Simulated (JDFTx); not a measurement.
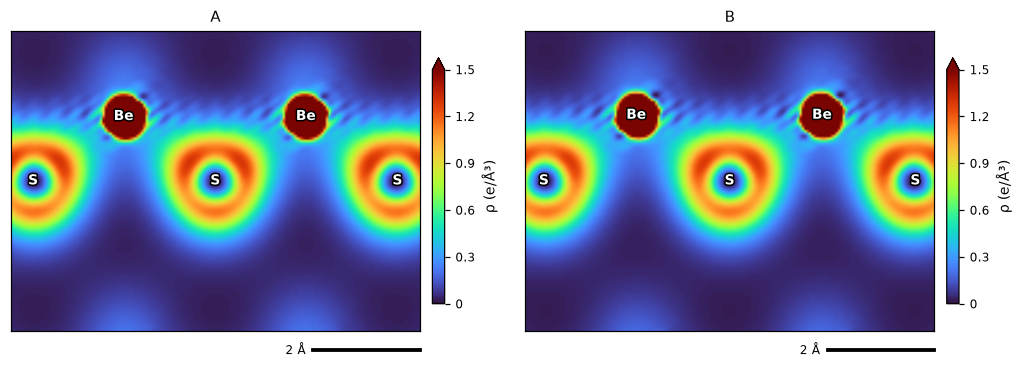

BeS. The valence electron density of two cells that differ in size, on the (011̄) plane of each (indices in the axes of the calculation cell), at one length scale and on one colour scale; one has 14.3 and the other 15.1 Å³ an atom.

Space group F-43m.

The calculation used JDFTx, Kohn-Sham DFT of a periodic cell, PBEsol, PseudoDojo-SR-PBEsol-0.4.1-standard.

The larger cell:

```xyz
2
Lattice="0.0000 2.4726 2.4726 2.4726 0.0000 2.4726 2.4726 2.4726 0.0000" Properties=species:S:1:pos:R:3 pbc="T T T"
S     3.7088    3.7088    3.7088
Be    0.0000    0.0000    0.0000
```

The smaller cell: a = 3.429 Å, b = 3.429 Å, c = 3.429 Å, α = 60.00°, β = 60.00°, γ = 60.00°.

> Which is the denser cell? Describe the effect of the change.

Panel A is the smaller cell, by 6 % in volume. From the larger cell to the smaller, the shortest Be–S contact goes from 2.14 to 2.10 Å, and the density at its midpoint from 0.63 to 0.67 e/Å³; the pressure goes from −6 to −0.6 GPa; the Kohn–Sham gap goes from 3.1 eV to 3.0 eV.

Wall times with 2 atoms in the input: PBEsol equation of state, 45 s; PBEsol single point, 47 s. They ran on one thread of Arm Neoverse V2. Launch command: `jdftx -c 1 -i BeS.in -o BeS.out`. Each time covers all that its run computed. The hosts were shared, so the times are rough.
